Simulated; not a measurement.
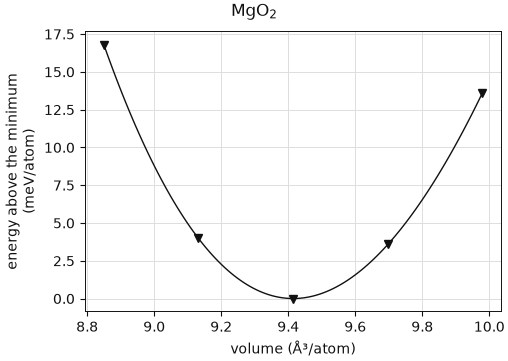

The plot gives the computed energy above the minimum against volume for MgO₂, space group Pa-3 (No. 205).

The given structure:
```
Mg O
1.0
     4.83417    0.00000    0.00000
     0.00000    4.83417    0.00000
     0.00000    0.00000    4.83417
Mg O
4 8
Cartesian
  0.0000 2.4171 2.4171
  2.4171 2.4171 0.0000
  2.4171 0.0000 2.4171
  0.0000 0.0000 0.0000
  1.9877 0.4294 4.4048
  0.4294 4.4048 1.9877
  4.4048 1.9877 0.4294
  2.8465 2.8465 2.8465
  1.9877 1.9877 1.9877
  0.4294 2.8465 4.4048
  4.4048 0.4294 2.8465
  2.8465 4.4048 0.4294
```

Method: third-order Birch-Murnaghan fit to density functional energies at scaled volumes of the given relaxed cell, shape and atoms relaxed at each volume (as far as symmetry leaves them free); energies count from the fitted minimum; plane waves with PAW datasets, Γ-centred k mesh. Level: r2SCAN, no spin polarisation.

wave cutoff 500 eV; k mesh 6×6×6; occupations Gaussian; smearing width 0.02 eV.

From this curve and the settings, what does the calculation give for the pressure and gap on the k mesh at the same points?

The pressure falls from 10.07 GPa at volume 8.849 Å³/atom to −7.32 GPa at 9.979 Å³/atom, and changes sign near 9.41 Å³/atom. The gap on the k mesh stays open and runs from 4.944 eV at volume 8.849 Å³/atom to 4.505 eV at 9.979 Å³/atom.

```
volume (Å³/atom)  pressure (GPa)  gap on the k mesh (eV)
           8.849           10.07                   4.944
           9.132            4.64                   4.824
           9.414            0.01                   4.712
           9.697           -3.95                   4.606
           9.979           -7.32                   4.505
```

Wall times with 12 atoms in the input, where recorded: r2SCAN relaxation (4 runs), 36 to 39 s each; r2SCAN cell relaxation, 39 s. They ran on 4 threads of Intel Xeon at 2.5 GHz (Skylake/Cascade Lake). Launch command: `dft run input.yaml --threads 4 --pin off --max-ram 10240MiB --backend cpu --events-out ev --progress --plain --runs-dir out`. This isn't a like-for-like benchmark. The hosts were shared, and the program was a development build.
